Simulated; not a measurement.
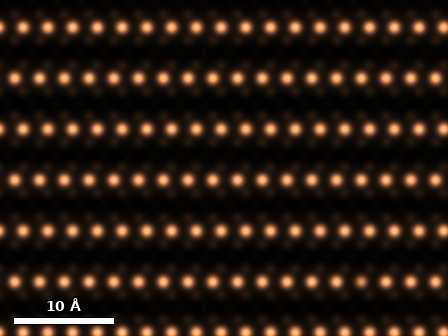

Dark-field STEM-like image of LiNbO2 (P6_3/mmc, No. 194) along [100]. The image is simulated as a sum over atoms of Z^1.7, blurred by a 0.86 Å probe (no channelling). The probe carries 25 % of its weight in a tail 2.5 times as wide. The display is stretched by a gamma of 0.8; percentages refer to the linear signal.

The sample is 3 repeats (8.6 Å) thick. One point defect was put into the perfect crystal, without relaxing the atoms around it. Brightness is counted from the darkest point of the image. Host structure: coordinates from a relaxation (final pressure about 5 GPa) with DFT, PAW plane waves, pbesol.

Q: Where is the defect (in Å from the left and the top edge), and what does its contrast suggest?

A: At about 36 Å from the left and 28 Å from the top. The column is dimmer, which points to a vacancy or a lighter atom. The column holds 3 atoms (Nb) through the sample, and one Nb atom is missing, so its peak drops to about 65 % of that of its equals.

Cost: the run behind this (8 atoms in its input) took 45 s of wall time on 2 threads of Arm Neoverse V1. The command was `dft run input.yaml --threads 2 --pin off --max-ram 3584MiB --backend cpu --events-out ev --progress --plain --runs-dir out`. The host was shared, so the time is rough. The program was a development build.
